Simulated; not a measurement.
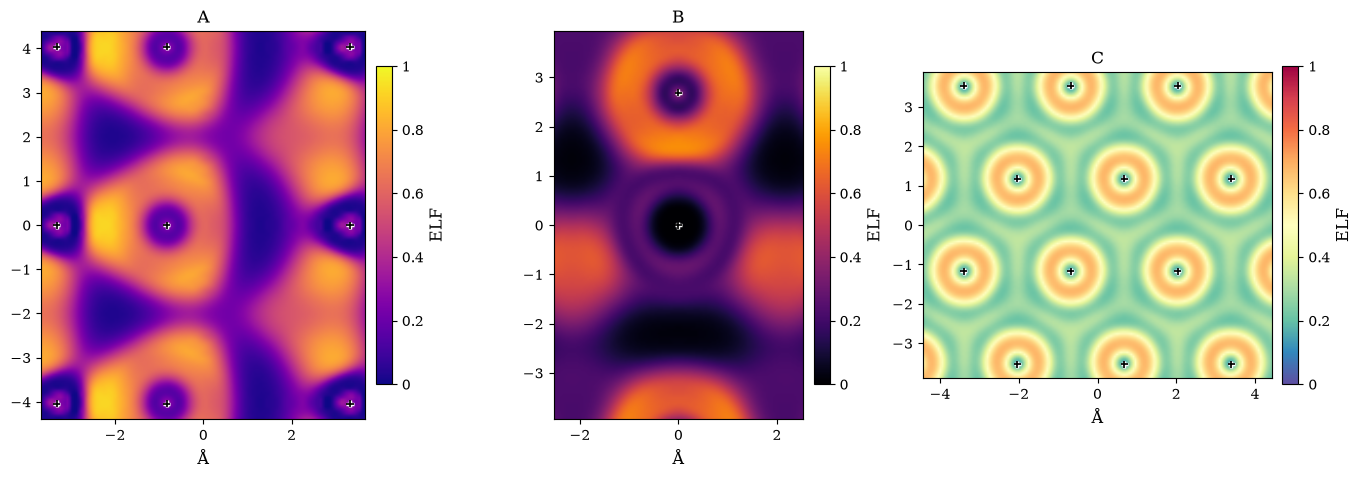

The electron localisation function of 3 systems, each on a plane through atoms (crosses mark nuclei in the plane).

Method: DFT PBE, scalar-relativistic, plane waves, PAW.

System 1: Ru, the (001) plane of the conventional cell. Space group P6₃/mmc; a structure from a database of computed crystals, not necessarily the ambient phase; computed without spin polarisation.

```
CELL_PARAMETERS angstrom
2.72000 0.00000 0.00000
-1.36000 2.35559 0.00000
0.00000 0.00000 4.29677
ATOMIC_POSITIONS crystal
Ru 0.33333 0.66667 0.25000
Ru 0.66667 0.33333 0.75000
```

System 2: AlAs, the (11̄0) plane of the conventional cell. Space group P6₃mc; a structure from a database of computed crystals, not necessarily the ambient phase.

```yaml
crystal:
  lattice:
    - [4.04165, 0.00000, 0.00000]
    - [-2.02083, 3.50017, 0.00000]
    - [0.00000, 0.00000, 6.64117]
  atoms:
    - { symbol: Al, position: [0.33333, 0.66667, 0.00070] }
    - { symbol: Al, position: [0.66667, 0.33333, 0.50070] }
    - { symbol: As, position: [0.33333, 0.66667, 0.37530] }
    - { symbol: As, position: [0.66667, 0.33333, 0.87530] }
```

System 3: InAs, the (010) plane of the conventional cell. Space group P6₃mc; a structure from a database of computed crystals, not necessarily the ambient phase.

**Match each panel to its system.**

Panel A is system 2, AlAs: the plane holds Al and As. Al–As (2.49 Å): the ELF peaks at about 0.90 between the atoms: a shared electron pair. Panel B is system 3, InAs: the plane holds In and As. In–As (2.69 Å): the ELF peaks at about 0.75 between the atoms. Panel C is system 1, Ru: the plane holds Ru. Ru–Ru (2.72 Å): the ELF is about 0.30 at the midpoint.

Run times: 3 timed runs behind this (PBE cell relaxation; inputs of 2 to 4 atoms) took 8.6 to 85 s of wall time each, on 1 to 4 threads of various Arm Neoverse and Intel Xeon processors. Launch command of the longest: `dft run input.yaml --threads 1 --pin off --max-ram 2560MiB --backend cpu --events-out ev --progress --plain --runs-dir out`. The hosts were shared, so the times are rough. The program was a development build.
